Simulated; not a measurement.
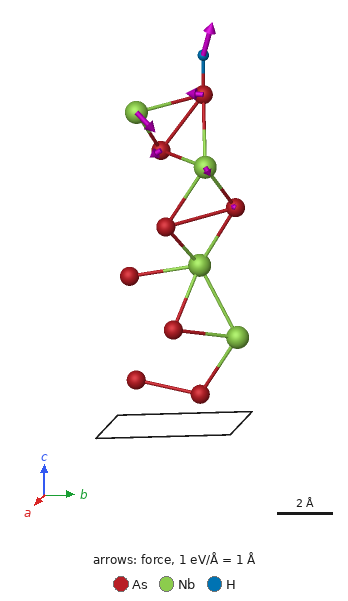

Starting geometry of a slab of composition Nb$_{4}$As$_{8}$H (cut from the C2/m phase) with the computed forces as purple arrows. Style: ball-and-stick. Shown: the cell of the calculation, outlined in the plane, without the vacuum, slightly off an axis.

Case: H put at a top As site. The slab is the (0 0 1) face of NbAs2 with H on it. 6 atoms are held fixed.

The calculation used an electronic-structure code, DFT PBEsol, scalar-relativistic, plane waves, PAW. Set-up: plane-wave cutoff 420 eV; k-point mesh 9 × 6 × 1; occupations gaussian; smearing width 0.1 eV; no spin polarisation; dipole correction; atoms relaxed in a fixed cell; force threshold 0.03 eV/Å; at most 70 steps.

**What follows when this structure is relaxed?**

It isn't relaxed: the largest force vector, on the H atom, is 1.33 eV/Å. The final displacements have little in common with the starting forces (cosine between the two patterns 0.16). The largest move is that of the H atom, 3.15 Å within the plane. Largest moves by element: H 3.15 Å, Nb 0.20 Å, As 0.15 Å. The lattice vectors keep their values. Near-neighbour distances that change, for instance: As–H 1.500 → 3.332 Å, H–Nb 3.167 → 1.778 Å, As–As 2.740 → 2.827 Å, As–Nb 2.798 → 2.731 Å. New bonds form, among them: H–Nb (3.17 → 1.78 Å). Bonds break, among them: As–H (1.50 → 3.33 Å). Bond angles that change, for instance: Nb–As–Nb 73.6° → 79.1°, Nb–As–Nb 79.5° → 84.8°, Nb–As–Nb 79.5° → 84.8°. Over 20 geometry steps the energy falls by 1.131 eV per cell of the calculation. The largest force component goes from 1.3 to 0.0064 eV/Å. Cost: 5.3 min on 4 threads of AMD EPYC 9R45 96-Core Processor (Zen 5), with other jobs on the host, peak memory 2.1 GiB.

Limits of the set-up: the periodic images lie only 3.4 Å apart, so the values are limited by the cell's size.
